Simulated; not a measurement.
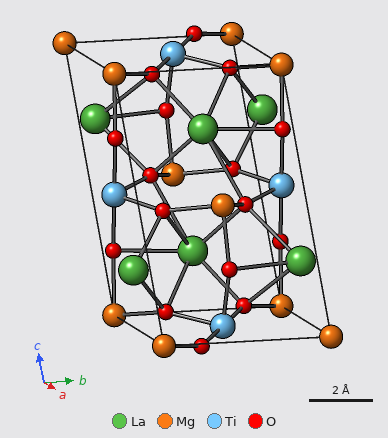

Structure drawing (ball-and-stick), viewed slightly off an axis. Thin lines show the conventional unit cell, with boundary atoms drawn in all their periodic places.

La₂MgTiO₆, space group P2_1/c (No. 14), a = 5.558 Å, b = 5.587 Å, c = 9.624 Å, α = 90.00°, β = 125.18°, γ = 90.00°. Origin of the cell: a structure listed in the Materials Project. Earlier steps of the study may have refined or changed the cell and positions. An electronic-structure calculation with the program was run on it.

This one geometry was computed with an electronic-structure code (DFT, plane waves, PAW) at five levels of theory: r2SCAN, PBE0, PBE, HSE06 and PBE with spin-orbit coupling. It was relaxed beforehand with r2SCAN.

Q: Which level gives the highest pressure at this volume, and what does that say about its equilibrium volume?

A: Highest: PBE (3.1 GPa) and PBE with spin-orbit coupling (3.1 GPa), which points to the largest equilibrium volume. Lowest, with the smallest volume: PBE0 (-1.6 GPa) and HSE06 (-1.7 GPa). Levels within 0.5 GPa of each other can't be told apart.

Q: How does the band gap change with the level of theory?

A: PBE with spin-orbit coupling: a gap of 3.25 eV, direct; PBE: a gap of 3.26 eV, direct; r2SCAN: a gap of 3.68 eV, direct; HSE06: a gap of 4.94 eV, direct; PBE0: a gap of 5.70 eV, direct.

Q: Collect the results in a table.

A:
| level | cutoff (eV) | k-mesh of the run's cell | gap (eV) | pressure (GPa) |
| --- | --- | --- | --- | --- |
| r2SCAN | 500 | 6×6×4 | 3.68 | 0.0 |
| PBE0 | 420 | 4×4×2 | 5.70 | -1.6 |
| PBE | 420 | 6×6×4 | 3.26 | 3.1 |
| HSE06 | 420 | 4×4×2 | 4.94 | -1.7 |
| PBE with spin-orbit coupling | 420 | 6×6×4 | 3.25 | 3.1 |

Gaps are taken on the k-mesh, the band path or extra points of each run.

Timing: 5 timed runs behind this (inputs of 20 atoms) needed 48 s to 3 min of wall time each (median 55 s), on one NVIDIA H100 GPU, with 2 threads of AMD EPYC 7R13 (Zen 3). Of these: r2SCAN single point, 48 s; PBE band structure, 54 s; PBE0 single point, 2.6 min; HSE06 single point, 3 min. This isn't a like-for-like benchmark. The hosts were shared, so the times are rough. The program was a development build.
